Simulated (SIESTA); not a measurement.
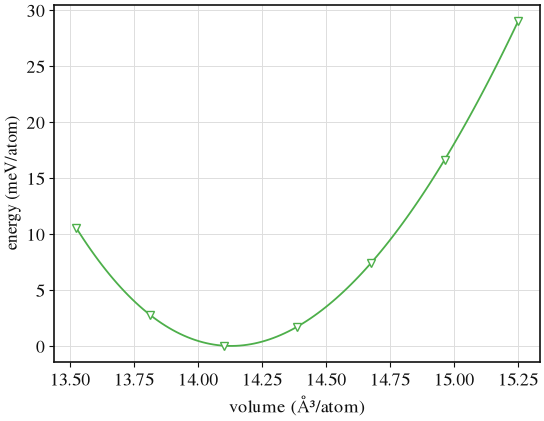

The picture above shows the energy against volume for InF₃, space group R-3c (No. 167).

Structure:
```
In F
1.0
     2.60214    1.50235    4.90751
    -2.60214    1.50235    4.90751
     0.00000   -3.00469    4.90751
In F
2 6
Cartesian
  0.0000 0.0000 7.3613
  0.0000 0.0000 0.0000
  -0.7583 1.5023 8.5881
  -1.6802 0.0945 6.1344
  0.9219 1.4079 6.1344
  0.7583 -1.5023 6.1344
  -0.9219 -1.4079 8.5881
  1.6802 -0.0945 8.5881
```

How it was computed, with SIESTA 5.4.2: DFT in numerical atomic orbitals with pseudopotentials, no spin polarisation; energies at scaled volumes of the given cell, shape and fractions fixed, counted from the fit's minimum, third-order Birch-Murnaghan fit. Level: LDA.

```json
{"setting": "k mesh", "value": "4×4×4"}
{"setting": "occupations", "value": "Fermi–Dirac"}
{"setting": "smearing width", "value": "0.05 eV"}
{"setting": "potentials", "value": "PseudoDojo 0.4 standard, converted to PSML, two zetas on semicore shells"}
{"setting": "program settings", "value": "basis DZP, mesh cutoff 800 Ry"}
```

This calculation gives: equilibrium volume 14.13 Å³/atom and bulk modulus 120 GPa.

Now the level changes from LDA to PBEsol. Predict the effect.

The equilibrium volume rises from 14.13 to 14.74 Å³/atom (+4.3 %) and the bulk modulus falls from 120 to 110 GPa (−8.3 %).

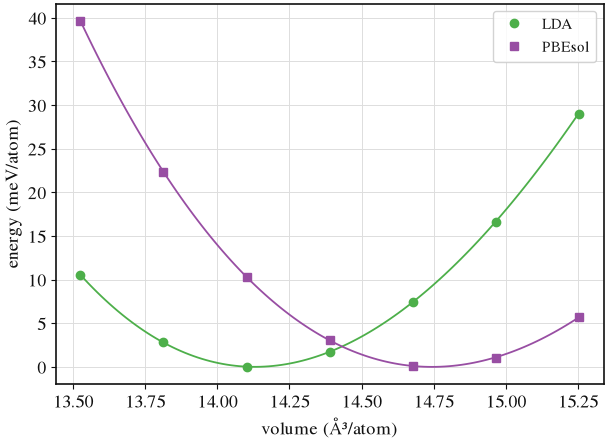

The two results together.

For both, limits of the calculation: mulliken charges of long orbitals; the atomic fractions, and in a volume scan the shape, are frozen while scaling, which makes layered, chain and framework solids too stiff.

V0 and the bulk modulus come from third-order Birch–Murnaghan fits.

Wall time of the runs with 8 atoms in the input: LDA single point (7 runs), 2.1 to 2.7 min each; PBEsol single point (7 runs), 4.1 to 5.5 min each; LDA equation of state, 17 min; PBEsol equation of state, 32 min. They ran on one thread of Arm Neoverse V2 or Intel Xeon Platinum 8488C (Sapphire Rapids). Each time covers all that its run computed. The hosts were shared, so the times are rough.
